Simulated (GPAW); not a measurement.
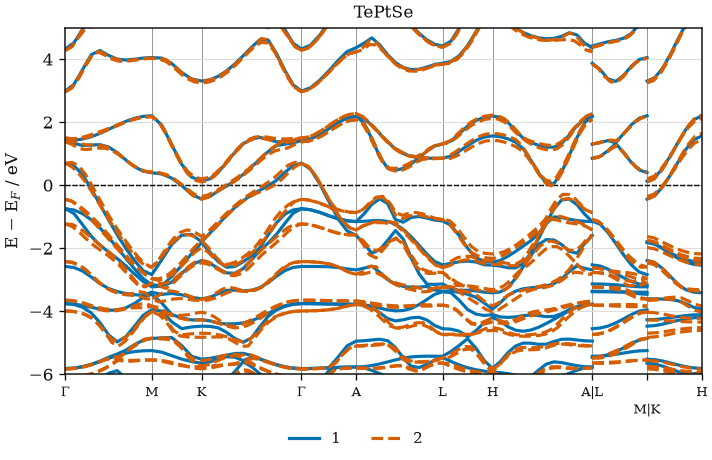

Band structures of TePtSe, space group P3m1 (No. 156), 3 atoms in the cell (a = 3.908 Å, c = 5.342 Å (hexagonal axes)), by two methods on the same cell. Each is counted from its own Fermi level.

Q: Which curve is which? The methods: PBEsol+SOC, PBEsol.

A: 1 is PBEsol; 2 is PBEsol+SOC. PBEsol gives a metal and PBEsol+SOC gives a metal. Spin-orbit coupling splits levels that are degenerate without it.

Settings. PBEsol: PAW data sets generated in the run's folder for this functional, no spin polarisation, no spin-orbit coupling, 6×6×4 k mesh, 600 eV cutoff, Fermi-Dirac smearing of 0.05 eV (GPAW). PBEsol+SOC: PAW data sets generated in the run's folder for this functional, spin-orbit coupling, no magnetisation, 8×8×5 k mesh, 600 eV cutoff, Fermi-Dirac smearing of 0.05 eV (GPAW 26.7.0).

Bands are joined in order of energy. The cell comes from a database of computed structures, and whether it is the stable form of this composition wasn't checked. PBEsol+SOC: spin-orbit coupling was added after a scalar SCF, so levels and gaps hold it while energy, forces, pressure and moments don't. PBEsol+SOC: this program's spin-orbit splittings come out too wide for heavy elements.

Time and hardware: of two timed runs behind this (PBEsol band structure; inputs of 3 atoms), the shorter took 92 s of wall time and the longer 2.4 min, on one thread of Arm Neoverse V2 or Intel Xeon Platinum 8259CL (Skylake/Cascade Lake). The hosts were shared with other jobs, which can slow a run.
